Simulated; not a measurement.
**Run report: TiO₂, band-structure calculation (part 1 of 2)**

- system: TiO₂ (Pbca, 24 atoms in the cell)
- method: DFT PBE, scalar-relativistic, plane waves, PAW, no spin polarisation

The structure derives from an entry of the Crystallography Open Database.

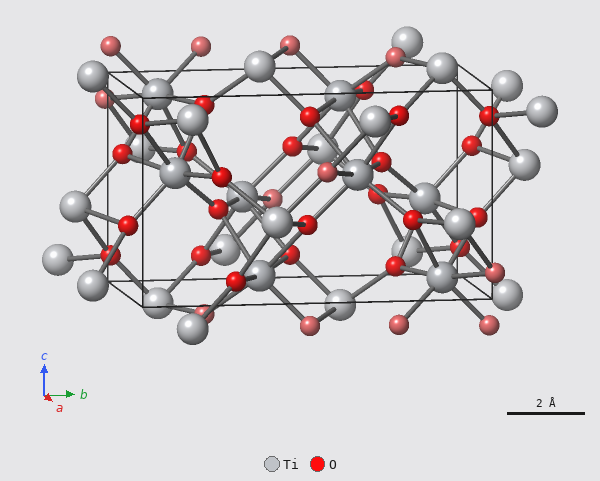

*The structure as given in the input (ball-and-stick view of the cell of the calculation, seen slightly off an axis; neighbours outside the cell are drawn fainter). An atom can appear more than once, as a periodic image.*

Near neighbours in the periodic cell (some may lie outside the picture): Ti has 6 O at 1.86 to 2.10 Å; O has 3 Ti at 1.86 to 2.10 Å.

## Summary

| quantity | value |
| --- | --- |
| outcome | converged |
| space group (tolerance 0.01 Å) | Pbca (61) |
| electrons treated | 192 |
| free energy | −29109.6445 eV |
| Fermi energy | 9.143 eV |
| gap on the k-point mesh | 2.39 eV |
| gap on the band path | 2.39 eV |
| pressure | 0.00 GPa |
| largest force (length of the vector) | 0.004 eV/Å |
| hardware | 4 threads of Intel Xeon @ 2.50GHz (Skylake/Cascade Lake), 189 GiB of memory available, shared host |
| wall time | 4.1 min (CPU time 16 min) |
| peak memory | 3.3 GiB |

## Input
```yaml
crystal:
  lattice:
    - [5.1702312486, 0.0, 0.0]
    - [0.0, 9.2578118772, 0.0]
    - [0.0, 0.0, 5.5034809384]
  atoms:
    - { symbol: Ti, position: [0.1379641015, 0.1289698211, 0.9080593748] }
    - { symbol: Ti, position: [0.6379641015, 0.3710301789, 0.0919406252] }
    - { symbol: Ti, position: [0.8620358985, 0.6289698211, 0.5919406252] }
    - { symbol: Ti, position: [0.3620358985, 0.8710301789, 0.4080593748] }
    - { symbol: Ti, position: [0.8620358985, 0.8710301789, 0.0919406252] }
    - { symbol: Ti, position: [0.3620358985, 0.6289698211, 0.9080593748] }
    - { symbol: Ti, position: [0.1379641015, 0.3710301789, 0.4080593748] }
    - { symbol: Ti, position: [0.6379641015, 0.1289698211, 0.5919406252] }
    - { symbol: O, position: [0.4640834125, 0.2297605215, 0.8917918779] }
    - { symbol: O, position: [0.9640834125, 0.2702394785, 0.1082081221] }
    - { symbol: O, position: [0.5359165875, 0.7297605215, 0.6082081221] }
    - { symbol: O, position: [0.0359165875, 0.7702394785, 0.3917918779] }
    - { symbol: O, position: [0.5359165875, 0.7702394785, 0.1082081221] }
    - { symbol: O, position: [0.0359165875, 0.7297605215, 0.8917918779] }
    - { symbol: O, position: [0.4640834125, 0.2702394785, 0.3917918779] }
    - { symbol: O, position: [0.9640834125, 0.2297605215, 0.6082081221] }
    - { symbol: O, position: [0.8169750015, 0.0101820937, 0.8516888727] }
    - { symbol: O, position: [0.3169750015, 0.4898179063, 0.1483111273] }
    - { symbol: O, position: [0.1830249985, 0.5101820937, 0.6483111273] }
    - { symbol: O, position: [0.6830249985, 0.9898179063, 0.3516888727] }
    - { symbol: O, position: [0.1830249985, 0.9898179063, 0.1483111273] }
    - { symbol: O, position: [0.6830249985, 0.5101820937, 0.8516888727] }
    - { symbol: O, position: [0.8169750015, 0.4898179063, 0.3516888727] }
    - { symbol: O, position: [0.3169750015, 0.0101820937, 0.6483111273] }
basis:
  ecutwfc: 420
kpoints:
  mp_grid: { grid: [6, 4, 6] }
  band_path:
    path:
      - [[0.0, 0.0, 0.0], [0.5, 0.0, 0.0], [0.5, 0.5, 0.0], [0.0, 0.5, 0.0], [0.0, 0.0, 0.0], [0.0, 0.0, 0.5], [0.5, 0.0, 0.5], [0.5, 0.5, 0.5], [0.0, 0.5, 0.5], [0.0, 0.0, 0.5]]
      - [[0.5, 0.0, 0.0], [0.5, 0.0, 0.5]]
      - [[0.0, 0.5, 0.0], [0.0, 0.5, 0.5]]
      - [[0.5, 0.5, 0.0], [0.5, 0.5, 0.5]]
    npoints: 10
hamiltonian:
  xc: pbe
scf:
  occupations: { method: gaussian, width: 0.02 }
  n_extra_bands: 60
output:
  forces: true
  stress: true
  eigenvalues: true
  populations: true
  dos: { projected: true, de: 0.02, nscf_kmesh: { grid: [9, 6, 9] } }
  bader: false
```

Command:
```bash
dft run input.yaml --threads 4 --pin off --max-ram 10240MiB --backend cpu --events-out ev --progress --plain --runs-dir out
```

## Log
```
scf.n_extra_bands = 60 over 96 filled bands (N_el = 192.0): the run solves 156 bands
Engine: dft, x86_64-unknown-linux-gnu
Pseudopotentials: kind: paw
Pseudopotential: Ti, paw, valence charge 12, recommended cutoff 420 eV (normal), Ti.paw
Pseudopotential: O, paw, valence charge 6, recommended cutoff 420 eV (normal), O.paw
Functional definition: PBE
  parameter kappa = 0.804
  parameter beta = 0.06672455060314922
  exchange = pbe_x(kappa = kappa, mu = beta*pi^2/3)
  correlation = pbe_c(beta = beta)
Crystal: 24 atoms, lattice volume = 263.424 Å³
Basis set: ecut = 420 eV, 5145 PW (Γ), exchange–correlation on 72×128×80 points (8 copies of the dense FFT grid, shifted against one another)
Bands: 156, of which v1, the nominal top of the filled ones, is band 96 counted from 1 (95 counted from 0)
Symmetry: 8 space group operations
Space group: Pbca (ITA 61), of the structure as read, at distance tolerance 6.4e-5 Å
k-points: 48 of 144
Non-local potential: Ti, projectors of the file, l = 0: 3, l = 1: 2, l = 2: 3, l = 3: 1
Non-local potential: O, projectors of the file, l = 0: 2, l = 1: 2, l = 2: 1
PAW form: soft (Blöchl's): semilocal exchange-correlation on the pseudo side does not see the compensation charge
PAW one-centre angular grid: Ti, 590 points (default); XC on 64 Gauss nodes
PAW one-centre angular grid: O, 110 points (default); XC on 64 Gauss nodes
Initial density: superposition of atomic densities (neutral atoms: chi_scale 0, normalization atom), corrected by the library's trained network
Initial wavefunctions: pseudopotential atomic-orbital guess
Functional: x = pbe(κ = 0.804, μ = 0.2195149727645171), c = pbe(β = 0.06672455060314922)
SCF iter   1: F=—  HF=-29109.639025 eV  |F-HF|=—  |Δ(HF+E_count)|=         —  Δρ=3.65e-3  dr2=1.35e-2  ethr=1.77e-3  ⟨swp⟩=5.0  Hψ=28174  notcnv=0  defer=1075
preconditioner: auto → Resta (q_TF=auto, 2.588 Å⁻¹)  ε∞=4.7  [insulator: Δε(μ)=2.374 eV  Ē_g=13.424 eV  σ=0.020 eV  W_gap=1.00  n_scr=70 (ndim 8)  ℏωp=25.9 eV  f_vac=0.044  D(μ)=0.00/eV (n_scr^D=0)  ε∞_Penn≈4.7]
SCF iter   2: F=—  HF=-29109.642229 eV  |F-HF|=—  |Δ(HF+E_count)|=   3.20e-3  Δρ=2.01e-3  dr2=4.42e-3  ethr=7.04e-6  ⟨swp⟩=2.0  Hψ=9038  notcnv=0  defer=2470
SCF iter   3: F=—  HF=-29109.643558 eV  |F-HF|=—  |Δ(HF+E_count)|=   1.33e-3  Δρ=1.12e-3  dr2=2.01e-3  ethr=2.30e-6  ⟨swp⟩=2.0  Hψ=8110  notcnv=0  defer=2470
SCF iter   4: F=—  HF=-29109.643939 eV  |F-HF|=—  |Δ(HF+E_count)|=   3.81e-4  Δρ=1.72e-4  dr2=5.22e-5  ethr=1.05e-6  ⟨swp⟩=2.0  Hψ=7311  notcnv=0  defer=2470
SCF iter   5: F=—  HF=-29109.644465 eV  |F-HF|=—  |Δ(HF+E_count)|=   5.26e-4  Δρ=9.78e-5  dr2=1.73e-5  ethr=2.72e-8  ⟨swp⟩=2.0  Hψ=8048  notcnv=0  defer=2470
SCF iter   6: F=—  HF=-29109.644476 eV  |F-HF|=—  |Δ(HF+E_count)|=   1.10e-5  Δρ=2.23e-5  dr2=1.10e-6  ethr=8.99e-9  ⟨swp⟩=2.0  Hψ=7481  notcnv=0  defer=2470
SCF iter   7: F=—  HF=-29109.644478 eV  |F-HF|=—  |Δ(HF+E_count)|=   1.20e-6  Δρ=7.35e-6  dr2=1.61e-7  ethr=5.72e-10  ⟨swp⟩=2.8  Hψ=9305  notcnv=0  defer=2470
SCF iter   8: F=-29109.644478 eV  HF=-29109.644478 eV  |F-HF|=1.42e-8  |Δ(HF+E_count)|=   1.21e-7  Δρ=2.57e-6  dr2=1.69e-8  ethr=5.21e-11  ⟨swp⟩=9.6  Hψ=34252  notcnv=0
SCF 1 converged in 8 iterations: F = -29109.644478 eV  dr2 = 1.69e-8
  greatest PAW one-centre occupation: 0.999 electrons in one spin orbital (limit 2), on the Ti atom at site 4 (counted from 0), in its partial waves of l = 0
NSCF: frozen V_eff on 124 k-points
NSCF: frozen V_eff on 100 k-points
SCF converged after 8 iterations
Free energy (F): -29109.644478 eV
Harris-Foulkes:  -29109.644478 eV  (|F-HF|=1.42e-8)
Internal energy: -29109.644478 eV  (E = F + TS)
E sigma→0 (E₀):  -29109.644478 eV
Fermi energy:    9.142553 eV
--- Per-component energies (eV) ---
  E_band       = -1712.969501
  E_kinetic    = 4978.240067
  E_local      = -13156.986093  (includes V_loc(G=0)·N_el)
  E_nonlocal   = 786.719522
  E_hartree    = 5036.888255
  E_xc         = -1968.217994
  E_vxc        = -2492.353581  (∫ρ·V_xc dr)
  E_paw        = -10887.278354  (= ΣΔE_a)
  E_vpaw       = -1902.397405  (= ΣTr[D̂ρ^β])
  E_aug_tail   = 0.040196  (compensation charges beyond the density's cutoff)
  E_ewald      = -13899.050077
  E_smearing   = -0.000000  (= −TS)
  E_closure    = -0.000000  (closes the sum)
  Σ components = -29109.644478   (vs F -29109.644478, Δ=0.00e0)
--- Forces (eV/Å), atoms counted from 1 ---
  atom   1  Ti    -0.00216173    -0.00004736     0.00299832
  atom   2  Ti    -0.00216173     0.00004736    -0.00299832
  atom   3  Ti     0.00216173    -0.00004736    -0.00299832
  atom   4  Ti     0.00216173     0.00004736     0.00299832
  atom   5  Ti     0.00216173     0.00004736    -0.00299832
  atom   6  Ti     0.00216173    -0.00004736     0.00299832
  atom   7  Ti    -0.00216173     0.00004736     0.00299832
  atom   8  Ti    -0.00216173    -0.00004736    -0.00299832
  atom   9  O      0.00053319     0.00032684     0.00030775
  atom  10  O      0.00053319    -0.00032684    -0.00030775
  atom  11  O     -0.00053319     0.00032684    -0.00030775
  atom  12  O     -0.00053319    -0.00032684     0.00030775
  atom  13  O     -0.00053319    -0.00032684    -0.00030775
  atom  14  O     -0.00053319     0.00032684     0.00030775
  atom  15  O      0.00053319    -0.00032684     0.00030775
  atom  16  O      0.00053319     0.00032684    -0.00030775
  atom  17  O      0.00143266    -0.00069802     0.00179621
  atom  18  O      0.00143266     0.00069802    -0.00179621
  atom  19  O     -0.00143266    -0.00069802    -0.00179621
  atom  20  O     -0.00143266     0.00069802     0.00179621
  atom  21  O     -0.00143266     0.00069802    -0.00179621
  atom  22  O     -0.00143266    -0.00069802     0.00179621
  atom  23  O      0.00143266     0.00069802     0.00179621
  atom  24  O      0.00143266    -0.00069802    -0.00179621
  max |Σ_I F_I| component: 1.30e-18 eV/Å
--- Stress (GPa, compression-positive) ---
        0.001568       0.000000       0.000000
        0.000000      -0.002239       0.000000
        0.000000       0.000000       0.011136
  P = ⅓ Tr σ = 0.0035 GPa (0.035 kbar)
--- Band table (eV; the first three rows and the last of 48) ---
  k-point 0: bands = ["-48.5100", "-48.5013", "-48.4877", "-48.4827", "-48.4823", "-48.4790", "-48.4638", "-48.4634", "-24.9448", "-24.9202", "-24.9096", "-24.9002", "-24.8945", "-24.8334", "-24.8293", "-24.7921", "-24.7743", "-24.7528", "-24.7505", "-24.7455", "-24.7341", "-24.7258", "-24.7213", "-24.6970", "-24.6811", "-24.6742", "-24.6740", "-24.6430", "-24.6422", "-24.6415", "-24.6341", "-24.6324", "-9.7340", "-9.0681", "-9.0381", "-8.6957", "-8.4968", "-8.4596", "-8.4319", "-8.4231", "-8.3517", "-8.3409", "-8.2573", "-8.2530", "-8.2290", "-8.1574", "-8.0819", "-8.0023", "3.1911", "3.2233", "3.5084", "3.5939", "3.6902", "3.6955", "3.8068", "3.8507", "3.8719", "4.0895", "4.1257", "4.1413", "4.1922", "4.2294", "4.2593", "4.5199", "4.6062", "4.6123", "4.6986", "4.7432", "4.9808", "5.0183", "5.3659", "5.3927", "5.4871", "5.6193", "5.7447", "5.8977", "5.9126", "5.9424", "6.0022", "6.2873", "6.3329", "6.5381", "6.5899", "6.7304", "6.7795", "6.9588", "7.1894", "7.2202", "7.2309", "7.2603", "7.2939", "7.3584", "7.4914", "7.7242", "7.7623", "7.9469", "10.3383", "10.6454", "10.7987", "10.8016", "10.8662", "10.9020", "10.9811", "11.0384", "11.1528", "11.1915", "11.2272", "11.2799", "11.5325", "11.5462", "11.5618", "11.5778", "11.6797", "11.8212", "11.8971", "11.9317", "11.9393", "11.9917", "12.5110", "12.5469", "13.0590", "13.0749", "13.1482", "13.5576", "13.5591", "13.8029", "13.9803", "14.1127", "14.2806", "14.4021", "14.4887", "14.7867", "15.0074", "15.0549", "15.1403", "15.2051", "15.6910", "17.7284", "18.1926", "19.9941", "20.2439", "20.2618", "20.2852", "20.6214", "20.8056", "21.4144", "21.4759", "21.6502", "21.8478", "22.2108", "22.3371", "22.6685", "23.1944", "23.4128", "23.5215", "23.6555"]
```
